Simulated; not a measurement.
# LaGe3Rh (I4mm): band structure with PBEsol

Aim: the band structure of LaGe3Rh with PBEsol.

Everything below comes from runs of the program. Logs are shortened: lines on timing, memory, paths and dates and some standing lists are left out, and cuts for length are marked.

## (1) Starting point

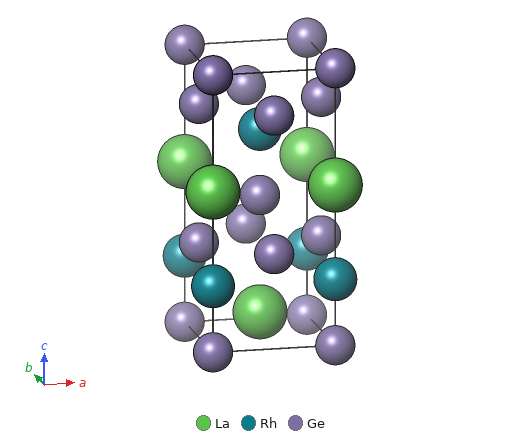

The structure, seen slightly off an axis (lanthanum green, rhodium blue, germanium purple).

The cell is a database's computed one.

## (2) Band structure, PBEsol

File input.yaml:

```yaml
crystal:
  lattice:
    - [-2.2160949951, 2.2160949951, 5.0506525313]
    - [2.2160949951, -2.2160949951, 5.0506525313]
    - [2.2160949951, 2.2160949951, -5.0506525313]
  atoms:
    - { symbol: La, position: [0.57868442, 0.57868442, 0.0] }
    - { symbol: Rh, position: [0.23887923, 0.23887923, 0.0] }
    - { symbol: Ge, position: [0.00037862, 0.00037862, 0.0] }
    - { symbol: Ge, position: [0.84192515, 0.34192515, 0.5] }
    - { symbol: Ge, position: [0.34192515, 0.84192515, 0.5] }
hamiltonian:
  xc: pbesol
  pseudopotentials: { kind: paw }
kpoints:
  mp_grid: { grid: [7, 7, 7] }
  band_path:
    path:
      - [[0.0, 0.0, 0.0], [0.0, 0.0, 0.5], [-0.0962613099, 0.0962613099, 0.5], [-0.298130655, 0.298130655, 0.298130655], [0.0, 0.0, 0.0], [0.5, 0.5, -0.5], [0.298130655, 0.701869345, -0.298130655], [0.0, 0.5, 0.0], [0.25, 0.25, 0.25], [0.5, 0.5, -0.0962613099], [0.5, 0.5, -0.5]]
      - [[0.0, 0.0, 0.5], [0.25, 0.25, 0.25]]
    npoints: 14
scf:
  occupations: { method: fermi_dirac, width: 0.05 }
  n_extra_bands: 12
output:
  forces: true
  stress: true
  eigenvalues: true
  fatbands: false
```

Potentials or basis: built-in PAW.

Launch:

```sh
$ dft run input.yaml --threads 2 --pin off --max-ram 5632MiB --backend cpu --events-out ev --progress --plain --runs-dir out
```

The log of the run:

```text
Warning: RAYON_NUM_THREADS=2 ignored (pool sized by the plan → 2); use --threads N
scf.n_extra_bands = 12 over 35 filled bands (N_el = 70.0): the run solves 47 bands
Engine: dft, aarch64-unknown-linux-gnu
Pseudopotentials: kind: paw
Pseudopotential: La, paw, valence charge 11, recommended cutoff 420 eV (normal), La.paw
Pseudopotential: Rh, paw, valence charge 17, recommended cutoff 420 eV (normal), Rh.paw
Pseudopotential: Ge, paw, valence charge 14, recommended cutoff 420 eV (normal), Ge.paw
Functional definition: PBEsol
  exchange = pbesol_x
  correlation = pbesol_c
Crystal: 5 atoms, lattice volume = 99.217 Å³
Basis set: ecut = 420 eV, 1961 PW (Γ), exchange–correlation on 80×80×80 points (8 copies of the dense FFT grid, shifted against one another)
Bands: 47, of which v1, the nominal top of the filled ones, is band 35 counted from 1 (34 counted from 0)
Symmetry: 8 space group operations
Space group: I4mm (ITA 107), of the structure as read, at distance tolerance 4.6e-5 Å
k-points: 40 of 343 (time reversal used)
Non-local potential: La, projectors of the file, l = 0: 3, l = 1: 2, l = 2: 2, l = 3: 3
Non-local potential: Rh, projectors of the file, l = 0: 3, l = 1: 2, l = 2: 2, l = 3: 1
Non-local potential: Ge, projectors of the file, l = 0: 2, l = 1: 2, l = 2: 3, l = 3: 1
PAW form: soft (Blöchl's): semilocal exchange-correlation on the pseudo side does not see the compensation charge
PAW frozen core: La, regenerated for the run's functional, and the local potential with it (the file was generated under x = pbe(κ = 0.804, μ = 0.2195149727645171), c = pbe(β = 0.06672455060314922))
PAW frozen core: Rh, regenerated for the run's functional, and the local potential with it (the file was generated under x = pbe(κ = 0.804, μ = 0.2195149727645171), c = pbe(β = 0.06672455060314922))
PAW frozen core: Ge, regenerated for the run's functional, and the local potential with it (the file was generated under x = pbe(κ = 0.804, μ = 0.2195149727645171), c = pbe(β = 0.06672455060314922))
PAW one-centre angular grid: La, 590 points (default); XC on 64 Gauss nodes
PAW one-centre angular grid: Rh, 590 points (default); XC on 64 Gauss nodes
PAW one-centre angular grid: Ge, 590 points (default); XC on 64 Gauss nodes
Initial density: superposition of atomic densities (neutral atoms: chi_scale 0, normalization atom), corrected by the library's trained network
Initial wavefunctions: pseudopotential atomic-orbital guess
Functional: x = pbesol(κ = 0.804, μ = 0.12345679012345678), c = pbesol(β = 0.046)
SCF iter   1: F=—  HF=-25264.595491 eV  |F-HF|=—  |Δ(HF+E_count)|=         —  Δρ=7.23e-3  dr2=7.53e-2  ethr=1.77e-3  ⟨swp⟩=5.8  Hψ=6409  notcnv=0  defer=23
preconditioner: auto → Kerker (q_TF=auto, 2.574 Å⁻¹)  [metal: Δε(μ)=0.061 eV  Ē_g=17.637 eV  σ=0.050 eV  W_gap=0.28  n_scr=32 (ndim 8)  ℏωp=28.9 eV  f_vac=0.000  D(μ)=1.70/eV (n_scr^D=10)]
SCF iter   2: F=—  HF=-25264.588271 eV  |F-HF|=—  |Δ(HF+E_count)|=   7.22e-3  Δρ=3.00e-3  dr2=1.34e-2  ethr=1.08e-4  ⟨swp⟩=1.6  Hψ=2358  notcnv=0  defer=29
SCF iter   3: F=—  HF=-25264.587069 eV  |F-HF|=—  |Δ(HF+E_count)|=   1.20e-3  Δρ=7.71e-4  dr2=6.76e-4  ethr=1.91e-5  ⟨swp⟩=2.0  Hψ=2603  notcnv=0  defer=29
SCF iter   4: F=—  HF=-25264.586965 eV  |F-HF|=—  |Δ(HF+E_count)|=   1.04e-4  Δρ=2.74e-4  dr2=1.40e-4  ethr=9.66e-7  ⟨swp⟩=2.2  Hψ=3168  notcnv=0  defer=29
SCF iter   5: F=—  HF=-25264.586932 eV  |F-HF|=—  |Δ(HF+E_count)|=   3.37e-5  Δρ=9.83e-5  dr2=1.70e-5  ethr=2.00e-7  ⟨swp⟩=2.0  Hψ=2980  notcnv=0  defer=29
SCF iter   6: F=—  HF=-25264.586929 eV  |F-HF|=—  |Δ(HF+E_count)|=   2.32e-6  Δρ=3.43e-5  dr2=1.95e-6  ethr=2.43e-8  ⟨swp⟩=2.1  Hψ=2808  notcnv=0  defer=29
SCF iter   7: F=-25264.586929 eV  HF=-25264.586929 eV  |F-HF|=3.09e-8  |Δ(HF+E_count)|=   3.84e-7  Δρ=7.91e-6  dr2=7.33e-8  ethr=1.43e-10  ⟨swp⟩=7.8  Hψ=8610  notcnv=0
SCF 1 converged in 7 iterations: F = -25264.586929 eV  dr2 = 7.33e-8
NSCF: frozen V_eff on 156 k-points
SCF converged after 7 iterations
Free energy (F): -25264.586929 eV
Harris-Foulkes:  -25264.586929 eV  (|F-HF|=3.09e-8)
Internal energy: -25264.573209 eV  (E = F + TS)
E sigma→0 (E₀):  -25264.580069 eV
Entropy (-TS):   -0.013720 eV (-2.744 meV/atom)
Fermi energy:    13.494605 eV
--- Per-component energies (eV) ---
  E_band       = -489.328555
  E_kinetic    = 1103.167981
  E_local      = -9540.640088  (includes V_loc(G=0)·N_el)
  E_nonlocal   = 1712.764200
  E_hartree    = 4066.186207
  E_xc         = -586.504238
  E_vxc        = -622.858556  (∫ρ·V_xc dr)
  E_paw        = -14789.033482  (= ΣΔE_a)
  E_vpaw       = -1274.138384  (= ΣTr[D̂ρ^β])
  E_aug_tail   = 0.001738  (compensation charges beyond the density's cutoff)
  E_ewald      = -7233.715045
  E_core_change = 3.199518  (= ΣΔE_core)
  E_smearing   = -0.013720  (= −TS)
  E_closure    = -0.000000  (closes the sum)
  Σ components = -25264.586929   (vs F -25264.586929, Δ=0.00e0)
--- Forces (eV/Å), atoms counted from 1 ---
  atom   1  La    -0.00000000     0.00000000    -0.01032381
  atom   2  Rh    -0.00000000     0.00000000     0.00142727
  atom   3  Ge     0.00000000    -0.00000000     0.06032754
  atom   4  Ge    -0.00000000     0.00000000    -0.02572044
  atom   5  Ge     0.00000000     0.00000000    -0.02572044
  max |Σ_I F_I| component: 9.88e-6 eV/Å
--- Stress (GPa, compression-positive) ---
       -2.398218       0.000000      -0.000000
        0.000000      -2.398218      -0.000000
       -0.000000       0.000000      -2.729699
  P = ⅓ Tr σ = -2.5087 GPa (-25.087 kbar)
--- Band table (eV; the first three rows and the last of 40) ---
  k-point 0: bands = ["-64.9293", "-32.8965", "-32.8965", "-32.8803", "-19.1741", "-11.0588", "-11.0488", "-11.0274", "-11.0274", "-11.0180", "-10.9446", "-10.9422", "-10.9317", "-10.9271", "-10.9271", "-10.8890", "-10.8571", "-10.8480", "-10.8332", "-10.8332", "-3.0125", "-2.8488", "-2.8488", "1.6876", "6.3056", "6.4083", "8.9154", "8.9154", "10.1187", "10.4457", "10.9072", "11.0756", "12.0264", "12.0264", "13.6485", "13.6485", "14.4218", "14.8369", "15.4326", "15.4543", "15.4543", "15.5954", "15.6198", "16.0470", "16.0470", "16.2544", "17.6615"]
  k-point 1: bands = ["-64.9293", "-32.8968", "-32.8968", "-32.8801", "-19.1701", "-11.0572", "-11.0390", "-11.0281", "-11.0238", "-11.0216", "-10.9525", "-10.9409", "-10.9345", "-10.9294", "-10.9262", "-10.8869", "-10.8579", "-10.8506", "-10.8341", "-10.8330", "-3.0038", "-2.9085", "-2.8874", "2.0342", "5.8881", "6.2898", "8.6266", "9.1517", "10.3875", "10.6868", "10.9635", "11.0546", "12.1054", "12.1935", "12.4998", "13.1225", "15.0358", "15.0696", "15.4069", "15.4227", "15.4691", "15.6174", "15.6535", "15.7365", "16.3561", "16.7727", "17.0952"]
  k-point 2: bands = ["-64.9293", "-32.8975", "-32.8975", "-32.8797", "-19.1615", "-11.0529", "-11.0356", "-11.0245", "-11.0185", "-11.0164", "-10.9760", "-10.9485", "-10.9304", "-10.9269", "-10.9218", "-10.8842", "-10.8565", "-10.8546", "-10.8376", "-10.8341", "-3.0287", "-2.9735", "-2.9623", "2.9077", "5.1294", "5.9527", "8.5662", "9.6140", "9.7930", "10.2366", "10.8342", "11.5164", "11.7249", "11.7811", "12.2980", "14.3468", "14.8743", "15.3063", "15.4272", "15.4333", "15.5420", "15.5960", "15.8047", "15.8200", "16.3028", "17.1246", "17.4222"]
  k-point 39: bands = ["-64.9293", "-32.8968", "-32.8965", "-32.8802", "-19.1707", "-11.0584", "-11.0437", "-11.0271", "-11.0262", "-11.0197", "-10.9475", "-10.9399", "-10.9321", "-10.9292", "-10.9282", "-10.8880", "-10.8571", "-10.8507", "-10.8334", "-10.8323", "-3.1297", "-2.9123", "-2.8502", "2.5322", "5.3471", "6.0228", "9.2061", "9.4400", "9.5199", "10.7225", "10.7420", "11.1581", "11.6924", "13.8274", "13.9090", "14.6234", "14.6854", "14.9289", "15.2354", "15.2829", "15.4468", "15.4989", "15.5818", "15.7117", "15.7651", "16.2004", "16.2152"]
```

Wall time 29 s (2 threads of Arm Neoverse V2, shared host); peak memory 0.63 GiB.

Results:

```yaml
Free_energy: -25264.5869 eV
Pressure: -2.5 GPa
Largest_force: 0.060 eV/Å
Band_gap_on_the_k_mesh: none (metal or under the smearing width)
```

Forces in eV/Å, atoms in the order of the input:
```
La   0.000  0.000 -0.010
Rh   0.000  0.000  0.001
Ge   0.000  0.000  0.060
Ge   0.000  0.000 -0.026
Ge   0.000  0.000 -0.026
```

Stress tensor (GPa, compression positive):
```
-2.40  0.00  0.00
 0.00 -2.40  0.00
 0.00  0.00 -2.73
```

Levels at the corners of the path, in eV from the Fermi level:
| point | band 33 | band 34 | band 35 | band 36 | band 37 | band 38 |
| --- | --- | --- | --- | --- | --- | --- |
| Γ | -1.47 | -1.47 | 0.15 | 0.15 | 0.93 | 1.34 |
| X | -2.58 | -1.79 | -1.57 | 1.72 | 1.73 | 1.84 |
| Y | -2.16 | -1.77 | -1.30 | 1.57 | 1.74 | 1.80 |
| S | -1.84 | -1.28 | -0.30 | 0.72 | 1.49 | 1.79 |
| Γ | -1.47 | -1.47 | 0.15 | 0.15 | 0.93 | 1.34 |
| Z | -2.10 | -0.14 | 0.95 | 0.95 | 1.07 | 1.38 |
| S1 | -1.84 | -1.28 | -0.30 | 0.72 | 1.49 | 1.79 |
| N | -1.91 | -1.14 | -0.45 | 0.24 | 1.27 | 1.75 |
| P | -2.14 | -2.14 | -1.57 | 1.30 | 1.77 | 1.77 |
| Y1 | -2.16 | -1.77 | -1.30 | 1.57 | 1.74 | 1.80 |
| Z | -2.10 | -0.14 | 0.95 | 0.95 | 1.07 | 1.38 |
| X | -2.58 | -1.79 | -1.57 | 1.72 | 1.73 | 1.84 |
| P | -2.14 | -2.14 | -1.57 | 1.30 | 1.77 | 1.77 |

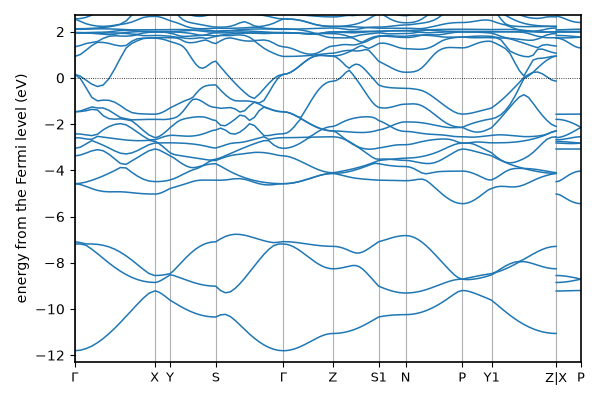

Bands along the path. Deeper bands lie below the picture.

Caveat: spin-orbit coupling is left out, which moves the levels of the heavy elements; the PAW data sets come from PBE, with cores solved anew for the run's functional, which leaves a small shift of forces and pressure.
